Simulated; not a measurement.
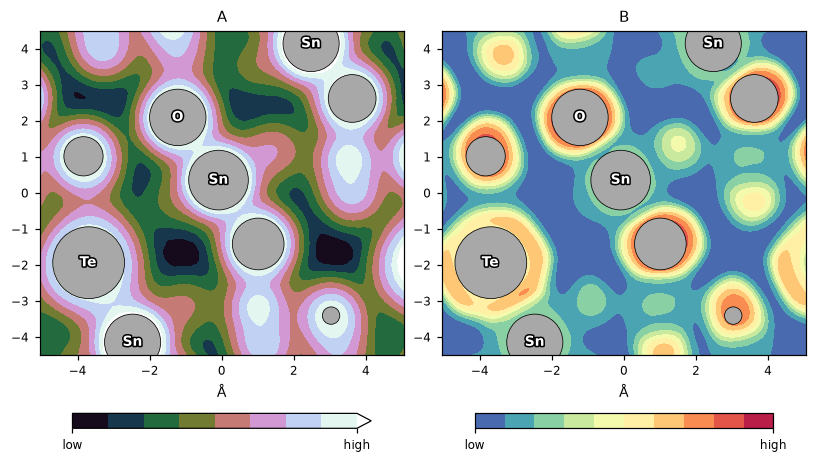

Sn16TeO31 (cell with a defect): 2 fields on the (100) plane of the calculation cell, with unlabelled colour scales. Grey discs cover the atomic cores.

Method: DFT PBE, scalar-relativistic, plane waves, PAW.

Which field does each panel show? The fields are: electron localisation function and valence pseudo-density.

Answer. Panel A: valence pseudo-density. Panel B: electron localisation function.

Time and hardware: the PBE relaxation behind this (48 atoms in its input) took 5.6 min of wall time on 4 threads of Arm Neoverse V1, with a peak memory of 2.5 GiB. The host was shared, so the time is rough. The program was a development build.
